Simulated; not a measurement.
**Energy of ZrO2 along a shift of atoms along one path**

System: ZrO2 (6 atoms in the cell).
Method: DFT r2SCAN, scalar-relativistic, plane waves, PAW, no spin polarisation.

The 5 runs differ only in the geometry, by a shift of atoms along one path in a fixed cell. The shift s is measured from run 3: Zr1 moves along the Cartesian direction (0.71, 0.71, 0.00). The structure derives from an entry of the Crystallography Open Database.

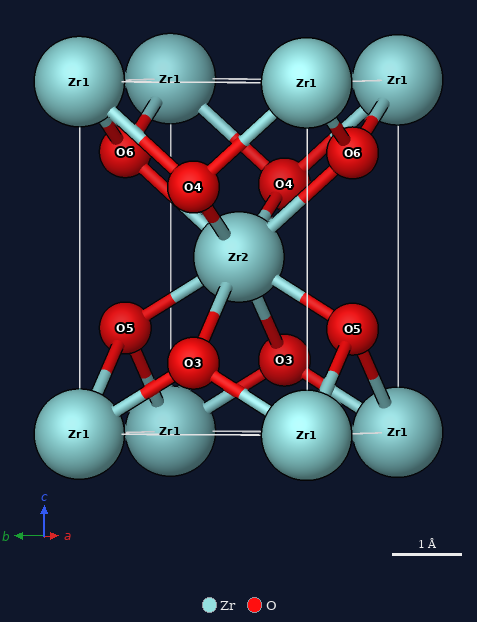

Figure 1. The structure of run 3 (ball-and-stick view of the cell of the calculation, seen at an oblique angle; atoms are numbered from 1 in the order of the input). An atom can appear more than once, as a periodic image.

## Input of run 3
```yaml
crystal:
  lattice:
    - [3.5961, 0.0, 0.0]
    - [0.0, 3.5961, 0.0]
    - [0.0, 0.0, 5.177]
  atoms:
    - { symbol: Zr, position: [0.0032837472, 0.0032837472, 0.0] }
    - { symbol: Zr, position: [0.5, 0.5, 0.5] }
    - { symbol: O, position: [0.0, 0.5, 0.203] }
    - { symbol: O, position: [0.0, 0.5, 0.703] }
    - { symbol: O, position: [0.5, 0.0, 0.297] }
    - { symbol: O, position: [0.5, 0.0, 0.797] }
basis:
  ecutwfc: 500
kpoints:
  mp_grid: { grid: [6, 6, 6] }
hamiltonian:
  xc: r2scan
scf:
  occupations: { method: gaussian, width: 0.05 }
output:
  forces: true
  stress: true
  eigenvalues: true
```

Command:
```bash
dft run input.yaml --threads 2 --pin off --max-ram 5120MiB --backend cpu --events-out ev --progress --plain --runs-dir out
```

Run 2 differs from it as follows:
```diff
-    - { symbol: Zr, position: [0.0032837472, 0.0032837472, 0.0] }
+    - { symbol: Zr, position: [-0.0065478312, -0.0065478312, 0.0] }
```

## Results, with one run withheld

| run | shift s of Zr1 (Å) | free energy per atom, from the lowest run given (meV) | pressure (GPa) | gap on the mesh (eV) | force along the path (eV/Å) |
| --- | --- | --- | --- | --- | --- |
| 1 | −0.1167 | 7.05 | 2.10 | 4.63 | 0.891 |
| 2 | −0.0500 | ? | ? | ? | ? |
| 3 | 0.0000 | 0.00 | 1.49 | 4.58 | −0.142 |
| 4 | 0.0333 | 1.58 | 1.63 | 4.59 | −0.430 |
| 5 | 0.0500 | 2.98 | 1.75 | 4.60 | −0.579 |

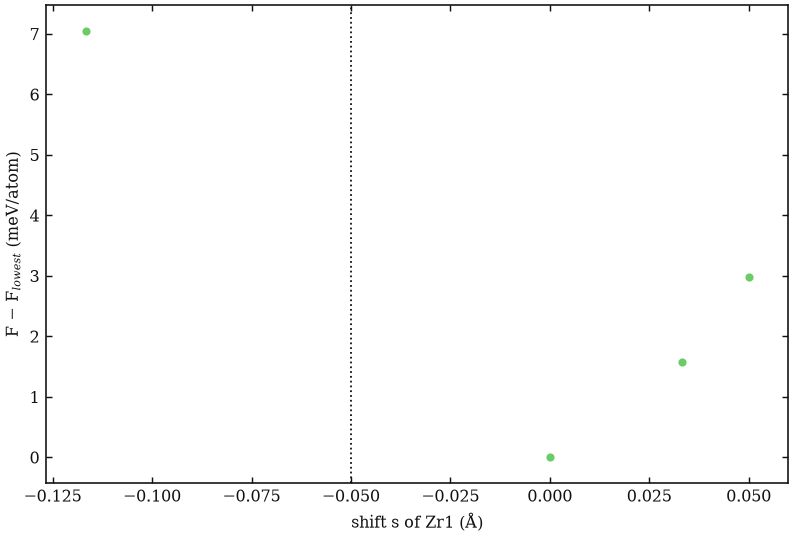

Figure 2. Free energy per atom of the runs given; the dotted line marks run 2.

Estimate the energy of run 2 from the others.

A quadratic polynomial in the coordinate, fitted to the 4 runs given, misses them by under 0.01 meV per atom. With x = s + 0.0083, it reads F = −0.14743 + 11.643 x + 719.93 x² (meV per atom). At run 2 it gives 0.62 meV per atom, and the run itself gives 0.59. The slope of the fit gives a force −dF/ds of 0.290 eV/Å along the path (summed over the atoms that move), and the printed forces give 0.284 eV/Å. The fit has its minimum at s = −0.0164 Å. The gap on the mesh lies between 4.58 eV (run 3) and 4.63 eV (run 1); run 2 has 4.58 eV. These are gaps of this functional on this mesh, which can miss the band edges; they aren't the measured gap.

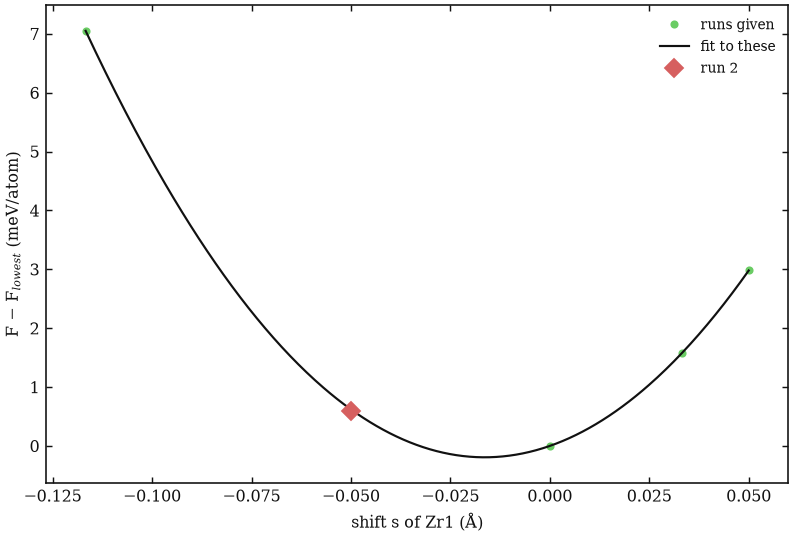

Figure 3. The fit and the withheld run.

## Output, shortened to warnings, some set-up lines, iterations and results (run 2)
```
Basis set: ecut = 500 eV, 1715 PW (Γ), exchange–correlation on 108×108×160 points (64 copies of the dense FFT grid, shifted against one another)
Symmetry: 2 space group operations
k-points: 68 of 216 (time reversal used)
Initial density: superposition of atomic densities (neutral atoms: chi_scale 0, normalization atom), corrected by the library's trained network
[...]
SCF iter   1: F=—  HF=-10676.153786 eV  |F-HF|=—  |Δ(HF+E_count)|=         —  Δρ=1.52e-2  dr2=1.83e-1  dr2_τ=3.87e-1  ethr=1.77e-3  ⟨swp⟩=5.6  Hψ=8370  notcnv=0
SCF iter   2: F=—  HF=-10676.282008 eV  |F-HF|=—  |Δ(HF+E_count)|=   1.28e-1  Δρ=6.61e-3  dr2=1.27e-2  dr2_τ=6.52e-3  ethr=3.82e-4  ⟨swp⟩=2.0  Hψ=3911  notcnv=0  defer=136
SCF iter   3: F=—  HF=-10676.281722 eV  |F-HF|=—  |Δ(HF+E_count)|=   2.85e-4  Δρ=2.77e-3  dr2=2.36e-3  dr2_τ=3.48e-4  ethr=2.65e-5  ⟨swp⟩=2.2  Hψ=3703  notcnv=0
SCF iter   4: F=—  HF=-10676.281781 eV  |F-HF|=—  |Δ(HF+E_count)|=   5.88e-5  Δρ=3.91e-4  dr2=4.20e-5  dr2_τ=1.06e-5  ethr=4.92e-6  ⟨swp⟩=2.1  Hψ=3302  notcnv=0
SCF iter   5: F=—  HF=-10676.281806 eV  |F-HF|=—  |Δ(HF+E_count)|=   2.45e-5  Δρ=8.58e-5  dr2=4.21e-6  dr2_τ=3.85e-7  ethr=8.75e-8  ⟨swp⟩=2.1  Hψ=3520  notcnv=0
SCF iter   6: F=—  HF=-10676.281806 eV  |F-HF|=—  |Δ(HF+E_count)|=   1.37e-7  Δρ=2.62e-5  dr2=4.75e-7  dr2_τ=3.51e-8  ethr=8.76e-9  ⟨swp⟩=2.0  Hψ=2992  notcnv=0
SCF iter   7: F=-10676.281805 eV  HF=-10676.281805 eV  |F-HF|=2.24e-8  |Δ(HF+E_count)|=   8.29e-8  Δρ=6.99e-6  dr2=3.18e-8  dr2_τ=1.72e-9  ethr=2.08e-10  ⟨swp⟩=5.4  Hψ=7146  …
SCF 1 converged in 7 iterations: F = -10676.281805 eV  dr2 = 3.18e-8
SCF converged after 7 iterations
Free energy (F): -10676.281805 eV
Harris-Foulkes:  -10676.281805 eV  (|F-HF|=2.24e-8)
Internal energy: -10676.281805 eV  (E = F + TS)
E sigma→0 (E₀):  -10676.281805 eV
Fermi energy:    13.259017 eV
--- Per-component energies (eV) ---
  E_band       = -175.682845
  E_kinetic    = 1379.449451
  E_local      = -2326.949586  (includes V_loc(G=0)·N_el)
  E_nonlocal   = 339.226105
  E_hartree    = 769.769583
  E_xc         = -611.350655
  E_vxc        = -852.928478  (∫ρ·V_xc dr)
  E_paw        = -6579.287840  (= ΣΔE_a)
  E_vpaw       = -305.794072  (= ΣTr[D̂ρ^β])
  E_aug_tail   = 0.004088  (compensation charges beyond the density's cutoff)
  E_vtau       = 51.765376  (kinetic-family band-sum trace: ∫τ·v_τ [+ j·A + Jᵃ·Aᵃ] dr)
  E_ewald      = -3646.685706
  E_core_change = -0.457247  (= ΣΔE_core)
  E_smearing   = -0.000000  (= −TS)
  E_closure    = -0.000000  (closes the sum)
  Σ components = -10676.281805   (vs F -10676.281805, Δ=0.00e0)
--- Forces (eV/Å), atoms counted from 1 ---
  atom   1  Zr     0.20088308     0.20088308     0.00000000
  atom   2  Zr    -0.01134158    -0.01134158     0.00000000
  atom   3  O     -0.03271266    -0.17186292    -0.05470146
  atom   4  O     -0.02254445     0.03759134    -0.06567208
  atom   5  O      0.03759134    -0.02254445     0.06567208
  atom   6  O     -0.17186292    -0.03271266     0.05470146
  max |Σ_I F_I| component: 1.28e-5 eV/Å
--- Stress (GPa, compression-positive) ---
        1.183137       0.000668       0.566837
        0.000668       1.183137      -0.566837
        0.566836      -0.566836       2.262988
  P = ⅓ Tr σ = 1.5431 GPa (15.431 kbar)
```

Run times: 5 timed runs behind this (r2SCAN single point; inputs of 6 atoms) took 3.9 to 4.6 s of wall time each (median 4.2 s), on 2 threads of AMD EPYC 9R45 (Zen 5). The hosts were shared, and the program was a development build.
